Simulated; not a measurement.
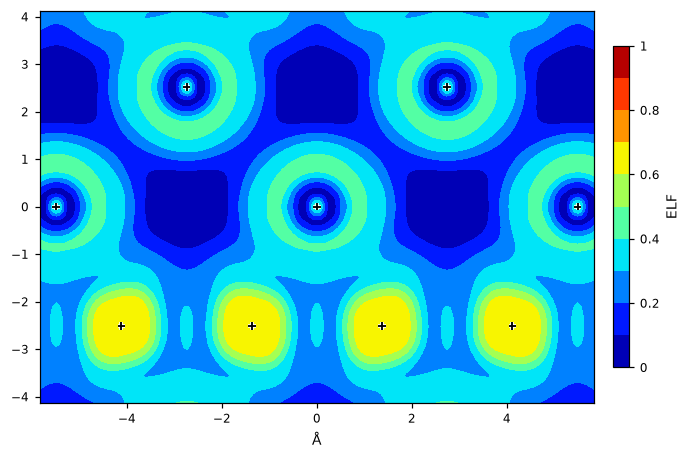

The ELF on a plane through atoms (crosses mark nuclei in the plane).

Method: DFT PBEsol, scalar-relativistic, plane waves, PAW.

Candidates:
A. BiPt, a = 4.36 Å, b = 4.36 Å, c = 5.49 Å, α = 90.00°, β = 90.00°, γ = 120.00°. Space group P6₃/mmc.
B. CoO, a = 3.02 Å, b = 3.02 Å, c = 4.21 Å, α = 90.00°, β = 90.00°, γ = 90.00°. Space group I4/mmm; computed pressure about −9 GPa in this cell; spin-polarised.
C. NbB2, a = 3.12 Å, b = 3.12 Å, c = 3.32 Å, α = 90.00°, β = 90.00°, γ = 120.00°. Space group P6/mmm; changed on purpose from its base cell (volume × 1.03, shape and atoms relaxed); computed pressure about −8 GPa in this cell; computed without spin polarisation.

### Which candidate gave the map?

Candidate A: BiPt on the (110) plane of the conventional cell, which holds Bi and Pt. Pt–Pt (2.74 Å): the ELF is about 0.35 at the midpoint (no shared electron pair shows on this line). Bi–Pt (2.87 Å): the ELF is about 0.35 at the midpoint (no localised pair shows between them).

Wall times: PBEsol fixed-volume relaxation (3 atoms), 22 s; PBEsol single point (2 runs, 2 to 4 atoms), 25 s to 1.8 min each. They ran on one thread of Arm Neoverse V1 or Intel Xeon 6975P-C (Granite Rapids). This isn't a like-for-like benchmark. The hosts were shared, so the times are rough. The program was a development build.
